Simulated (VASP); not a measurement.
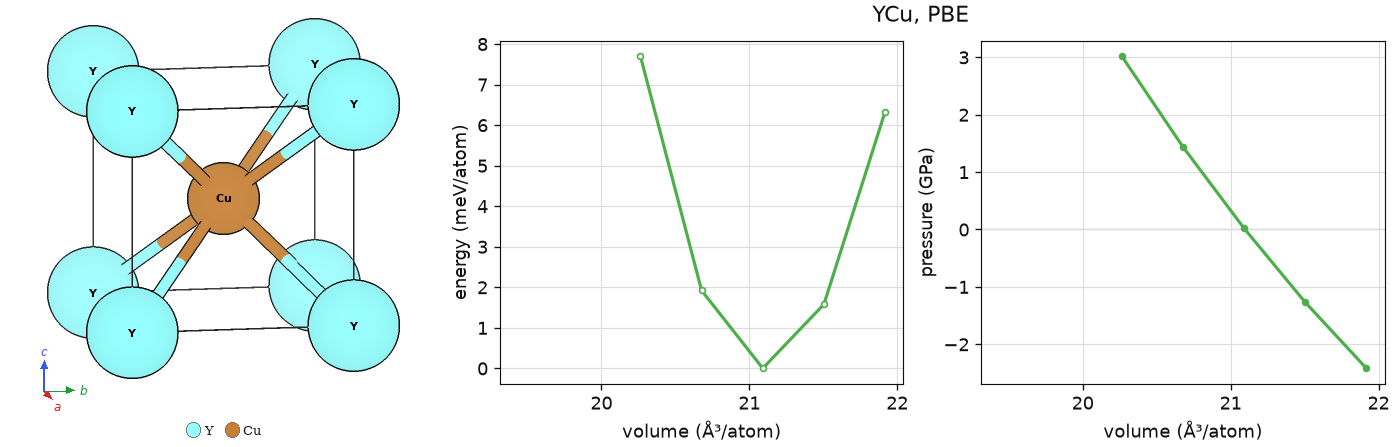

The plot gives the computed energy and pressure against volume for YCu, space group Pm-3m (No. 221). The conventional cell is drawn beside the plot.

Cell as given: a = 3.458 Å, b = 3.458 Å, c = 3.458 Å, α = 90.00°, β = 90.00°, γ = 90.00°; 2 atoms.

Method: plane-wave DFT, no spin polarisation; energies at scaled volumes of the given cell, shape and fractions fixed, counted from the fit's minimum, third-order Birch-Murnaghan fit (VASP 6.6.1). Level: PBE.

- k mesh: 8×8×8
- occupations: Fermi–Dirac
- smearing width: 0.05 eV
- potentials: VASP PAW PBE potentials, recommended
- wave cutoff: 520 eV

The points at volume 19.44 Å³/atom and 19.85 Å³/atom are left out of the plot. What values does the calculation give there?

```tsv
volume (Å³/atom)	energy (meV/atom)	pressure (GPa)
19.44	32.51	6.67
19.85	17.75	4.76
```

Wall times with 2 atoms in the input: PBE single point, 39 s; PBE equation of state (7 runs), 30 s to 4.5 min each. They ran on one MPI rank of Intel Xeon Platinum 8488C (Sapphire Rapids). The times give a sense of scale, and aren't a controlled comparison. The hosts were shared with other jobs.
